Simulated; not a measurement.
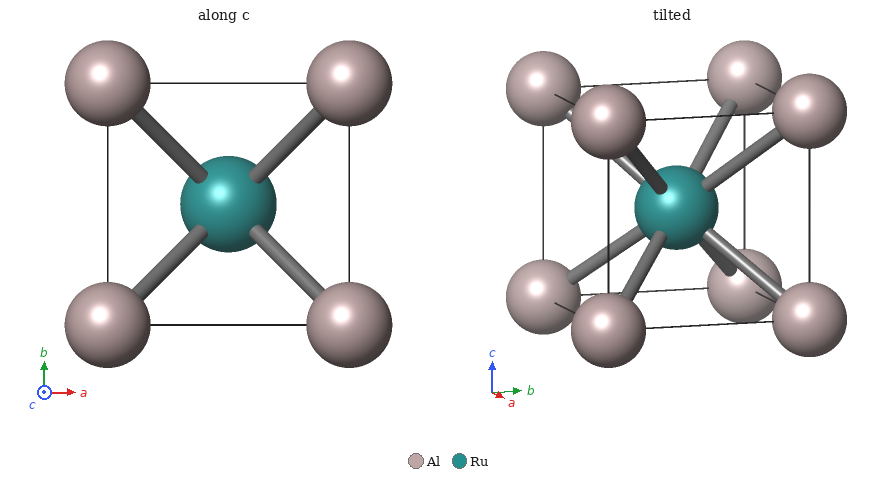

Shown here is a ball-and-stick view of the crystal, taken along the c axis and slightly off an axis. The frame is the unit cell; atoms at its boundary are shown with their periodic copies.

AlRu, a = 3.00 Å, b = 3.00 Å, c = 3.00 Å, α = 90.00°, β = 90.00°, γ = 90.00°.

Setup: unnamed code, DFT PBE, scalar-relativistic, plane waves, PAW; E_cut = 420 eV, k-point mesh 20×20×20, Gaussian smearing of 0.15 eV, no spin polarisation.

Classify it as metallic or gapped, with the value.

Answer. A metal: bands cross the Fermi level.

Under what pressure is the structure?

Answer. The computed pressure is 0.2 GPa (compressed: it would expand).

The structure was taken from a structure as deposited in the Crystallography Open Database. The cell was then strained or its atoms displaced on purpose. The program was used for an electronic-structure calculation on it.

The PBE single point behind this (2 atoms in its input) took 20 s (wall time) on one thread of Arm Neoverse V2, with a peak memory of 0.57 GiB. The host was shared with other jobs. The program was a development build.
